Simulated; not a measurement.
## Energy of Li2S along an even scaling of the cell

System: Li2S (3 atoms in the cell).
Method: Kohn-Sham DFT of a periodic cell, LDA, built-in PAW, no spin polarisation.

The 6 runs differ only in the geometry, by an even scaling of the cell at fixed fractional positions. The structure derives from an entry of the Crystallography Open Database.

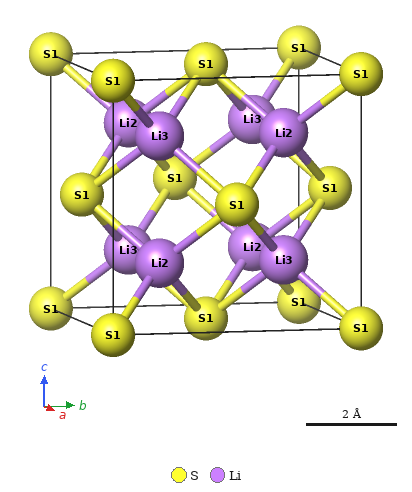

Figure 1. The structure of run 4 (ball-and-stick view of the cell 4 times as large as that of the calculation, set on its symmetry axes, seen slightly off an axis; atoms are numbered from 1 in the order of the input). An atom can appear more than once, as a periodic image.

**Input of run 4**
```yaml
crystal:
  lattice:
    - [0.0, 2.8633382973, 2.8633382973]
    - [2.8633382973, 0.0, 2.8633382973]
    - [2.8633382973, 2.8633382973, 0.0]
  atoms:
    - { symbol: S, position: [0.0, 0.0, 0.0] }
    - { symbol: Li, position: [0.75, 0.75, 0.75] }
    - { symbol: Li, position: [0.25, 0.25, 0.25] }
hamiltonian:
  xc: lda
  pseudopotentials: { kind: paw }
kpoints:
  mp_grid: { grid: [7, 7, 7] }
scf:
  occupations: { method: fermi_dirac, width: 0.05 }
output:
  forces: true
  stress: true
  eigenvalues: true
```

Command:
```bash
dft run input.yaml --threads 2 --pin off --max-ram 5632MiB --backend cpu --events-out ev --progress --plain --runs-dir out
```

Run 3 differs from it as follows:
```diff
-    - [0.0, 2.8633382973, 2.8633382973]
-    - [2.8633382973, 0.0, 2.8633382973]
-    - [2.8633382973, 2.8633382973, 0.0]
+    - [0.0, 2.8254088207, 2.8254088207]
+    - [2.8254088207, 0.0, 2.8254088207]
+    - [2.8254088207, 2.8254088207, 0.0]
```

**Results, with one run withheld**

| run | volume per atom (Å³) | free energy per atom, from the lowest run given (meV) | pressure (GPa) | gap on the mesh (eV) |
| --- | --- | --- | --- | --- |
| 1 | 14.423 | 0.00 | −0.14 | 3.28 |
| 2 | 14.730 | 1.17 | −1.06 | 3.29 |
| 3 | 15.037 | ? | ? | ? |
| 4 | 15.650 | 14.09 | −3.31 | 3.32 |
| 5 | 15.957 | 21.03 | −3.92 | 3.33 |
| 6 | 16.264 | 29.07 | −4.47 | 3.34 |

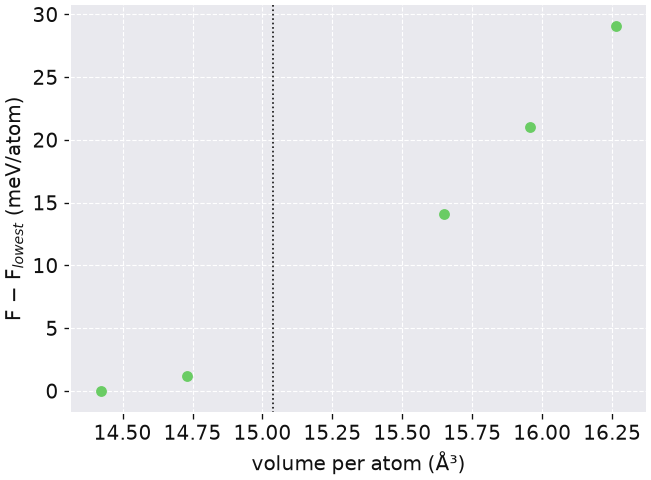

Figure 2. Free energy per atom of the runs given; the dotted line marks run 3.

Fit the runs given and predict run 3.

A cubic polynomial in V^(−2/3) (the Birch–Murnaghan form), fitted to the 5 runs given, misses them by under 0.01 meV per atom. With x = V^(−2/3) − 0.16171 Å⁻², it reads F = 8.9535 − 2423.8 x + 1.6357e+05 x² + 16275 x³ (meV per atom). At run 3 it gives 4.02 meV per atom, and the run itself gives 4.02. The slope of the fit gives a pressure −dF/dV of −1.90 GPa there, and the run prints −1.89 GPa. The fit has no minimum inside this range. The gap on the mesh goes, without turning, from 3.28 eV in run 1 to 3.34 eV in run 6; run 3 has 3.30 eV. These are gaps of this functional on this mesh, which can miss the band edges; they aren't the measured gap.

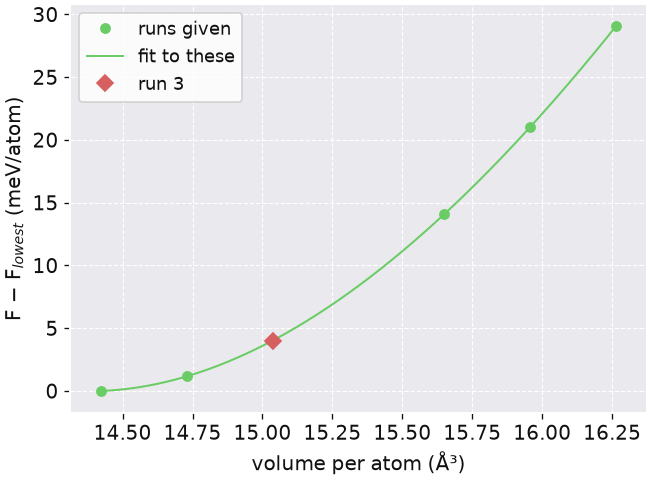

Figure 3. The fit and the withheld run.

**Output, shortened to warnings, some set-up lines, iterations and results (run 3)**
```
Basis set: ecut = 420 eV, 893 PW (Γ)
Symmetry: 48 space group operations
k-points: 20 of 343
Initial density: superposition of atomic densities (neutral atoms: chi_scale 0, normalization atom), corrected by the library's trained network
[...]
SCF iter   1: F=—  HF=-1277.054703 eV  |F-HF|=—  |Δ(HF+E_count)|=         —  Δρ=6.02e-3  dr2=9.85e-3  ethr=1.77e-3  ⟨swp⟩=4.0  Hψ=1232  notcnv=0
SCF iter   2: F=—  HF=-1277.044595 eV  |F-HF|=—  |Δ(HF+E_count)|=   1.01e-2  Δρ=2.63e-3  dr2=1.24e-3  ethr=8.20e-5  ⟨swp⟩=2.0  Hψ=539  notcnv=0
SCF iter   3: F=—  HF=-1277.042918 eV  |F-HF|=—  |Δ(HF+E_count)|=   1.68e-3  Δρ=6.65e-4  dr2=3.73e-4  ethr=1.03e-5  ⟨swp⟩=2.0  Hψ=353  notcnv=0
SCF iter   4: F=—  HF=-1277.042792 eV  |F-HF|=—  |Δ(HF+E_count)|=   1.25e-4  Δρ=1.06e-4  dr2=3.29e-6  ethr=3.10e-6  ⟨swp⟩=2.1  Hψ=264  notcnv=0
SCF iter   5: F=—  HF=-1277.042793 eV  |F-HF|=—  |Δ(HF+E_count)|=   1.01e-6  Δρ=1.32e-5  dr2=6.50e-8  ethr=2.74e-8  ⟨swp⟩=2.5  Hψ=312  notcnv=0
SCF iter   6: F=-1277.042793 eV  HF=-1277.042793 eV  |F-HF|=5.46e-12  |Δ(HF+E_count)|=   2.04e-8  Δρ=9.28e-7  dr2=9.64e-11  ethr=5.42e-10  ⟨swp⟩=2.5  Hψ=680  notcnv=0
SCF 1 converged in 6 iterations: F = -1277.042793 eV  dr2 = 9.64e-11
SCF converged after 6 iterations
Free energy (F): -1277.042793 eV
Harris-Foulkes:  -1277.042793 eV  (|F-HF|=5.46e-12)
Internal energy: -1277.042793 eV  (E = F + TS)
E sigma→0 (E₀):  -1277.042793 eV
Fermi energy:    3.967191 eV
--- Per-component energies (eV) ---
  E_band       = -174.443043
  E_kinetic    = 153.172166
  E_local      = -364.429959  (includes V_loc(G=0)·N_el)
  E_nonlocal   = -36.688750
  E_hartree    = 109.719864
  E_xc         = -119.001408
  E_vxc        = -117.395938  (∫ρ·V_xc dr)
  E_paw        = -605.958869  (= ΣΔE_a)
  E_vpaw       = -28.540311  (= ΣTr[D̂ρ^β])
  E_aug_tail   = 0.000037  (compensation charges beyond the density's cutoff)
  E_ewald      = -414.009071
  E_core_change = 0.153198  (= ΣΔE_core)
  E_smearing   = -0.000000  (= −TS)
  E_closure    = -0.000000  (closes the sum)
  Σ components = -1277.042793   (vs F -1277.042793, Δ=0.00e0)
--- Forces (eV/Å), atoms counted from 1 ---
  atom   1  S      0.00000000    -0.00000000    -0.00000000
  atom   2  Li     0.00000000    -0.00000000    -0.00000000
  atom   3  Li     0.00000000     0.00000000     0.00000000
  max |Σ_I F_I| component: 9.25e-18 eV/Å
--- Stress (GPa, compression-positive) ---
       -1.893233       0.000000      -0.000000
        0.000000      -1.893233       0.000000
        0.000000      -0.000000      -1.893233
  P = ⅓ Tr σ = -1.8932 GPa (-18.932 kbar)
```
